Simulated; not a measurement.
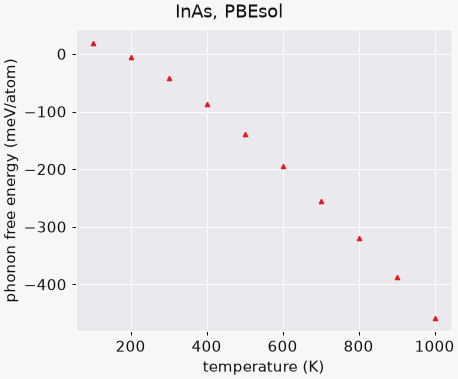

Plotted: phonon free energy against temperature for InAs, space group F-43m (No. 216).

Structure:
```
In As
1.0
     0.00000    3.04354    3.04354
     3.04354    0.00000    3.04354
     3.04354    3.04354    0.00000
In As
1 1
Cartesian
  0.0000 0.0000 0.0000
  4.5653 4.5653 4.5653
```

How it was computed, with an electronic-structure code: plane-wave density functional theory, PAW datasets, Gaussian smearing 0.15 eV: harmonic lattice thermodynamics at fixed volume from displacements in the supercell given; kB is Boltzmann's constant. Level: PBEsol, no spin polarisation.

PAW set soft_2; wave cutoff 420 eV; symmetry use detected; k mesh of unit cell 10×10×10; supercell (2, 2, 2).

From this curve and the settings, what does the calculation give for the phonon entropy and phonon heat capacity at the same points?

The phonon entropy rises from 1.959 kB/atom at temperature 100 K to 8.326 kB/atom at 1000 K. The phonon heat capacity rises from 2.081 kB/atom at temperature 100 K to 2.987 kB/atom at 1000 K.

```json
{"temperature (K)": "100", "phonon entropy (kB/atom)": "1.959", "phonon heat capacity (kB/atom)": "2.081"}
{"temperature (K)": "200", "phonon entropy (kB/atom)": "3.647", "phonon heat capacity (kB/atom)": "2.704"}
{"temperature (K)": "300", "phonon entropy (kB/atom)": "4.779", "phonon heat capacity (kB/atom)": "2.861"}
{"temperature (K)": "400", "phonon entropy (kB/atom)": "5.612", "phonon heat capacity (kB/atom)": "2.920"}
{"temperature (K)": "500", "phonon entropy (kB/atom)": "6.267", "phonon heat capacity (kB/atom)": "2.948"}
{"temperature (K)": "600", "phonon entropy (kB/atom)": "6.806", "phonon heat capacity (kB/atom)": "2.964"}
{"temperature (K)": "700", "phonon entropy (kB/atom)": "7.263", "phonon heat capacity (kB/atom)": "2.973"}
{"temperature (K)": "800", "phonon entropy (kB/atom)": "7.661", "phonon heat capacity (kB/atom)": "2.979"}
{"temperature (K)": "900", "phonon entropy (kB/atom)": "8.012", "phonon heat capacity (kB/atom)": "2.984"}
{"temperature (K)": "1000", "phonon entropy (kB/atom)": "8.326", "phonon heat capacity (kB/atom)": "2.987"}
```

Note: a metal or a gap under 0.1 eV, low and unstable modes depend on mesh and smearing.

Time and hardware: the PBEsol phonon run behind this took 4.1 min of wall time on 4 threads of Intel Xeon at 2.5 GHz (Skylake/Cascade Lake), with a peak memory of 2.4 GiB. Command: `dft run input.yaml --threads 4 --pin off --max-ram 7168MiB --backend cpu --events-out ev --progress --plain --runs-dir out`. The host was shared with other jobs. The program was a development build.
